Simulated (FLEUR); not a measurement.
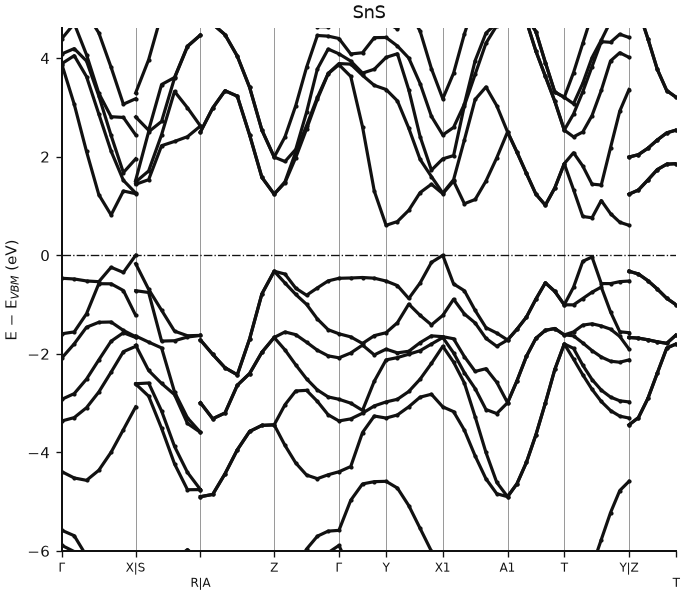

Band structure. Energies are counted from the top of the valence band. The path has few k points, so lines between them are rough.

System: SnS, space group Cmcm, 4 atoms in the primitive cell.

```
Sn S
1.0
     2.07400   -5.74000    0.00000
     2.07400    5.74000    0.00000
     0.00000    0.00000    4.17700
Sn S
2 2
Direct
  0.12000 0.88000 0.75000
  0.88000 0.12000 0.25000
  0.34900 0.65100 0.75000
  0.65100 0.34900 0.25000
```

FLEUR MaX-R8.1 (later development tree); LDA, all-electron, no spin polarisation, no spin-orbit coupling, 7×7×7 k mesh, Fermi-Dirac smearing of 0.05 eV.

**Metal, semiconductor or insulator, and what is the gap?**

A semiconductor. The gap along this path is 0.61 eV and indirect, from the valence-band top at X to the conduction-band bottom at Y; the smallest direct gap is 0.79 eV, between T and Y.

**How much do the top valence band and the lowest conduction band disperse along the path?**

The top valence band spans 2.4 eV and the lowest conduction band 3.3 eV.

**What are the direct gaps at T, Y and Z?**

The direct gaps are 2.86 eV at T, 1.13 eV at Y and 1.56 eV at Z.

**How many bands meet at the valence-band top?**

The top valence level at X is a single band, not degenerate (spin aside).

The cell was measured hot, at 905 K. Spin-orbit coupling is left out, which matters for Sn. LDA, GGA and most meta-GGA functionals understate gaps. Measurements of this composition are mostly on another form, of space group No. 62. In reduced coordinates of the cell that was run, X is (0.283, 0.283, 0), S is (0, 0.5, 0), R is (0, 0.5, 0.5), A is (0.283, 0.283, 0.5), Z is (0, 0, 0.5), Y is (−0.5, 0.5, 0), X1 is (−0.283, 0.717, 0), A1 is (−0.283, 0.717, 0.5) and T is (−0.5, 0.5, 0.5).

Timing: the LDA band structure behind this (4 atoms in its input) needed 3.8 min (wall time) on 4 MPI ranks of Arm Neoverse V2. Command: `inpgen -f crystal.txt -profile fastHighL; mpirun -n 4 fleur_MPI -pe_per_kpt 1; mpirun -n 4 fleur_MPI -pe_per_kpt 1 (bands)`. The host was shared, so the time is rough.
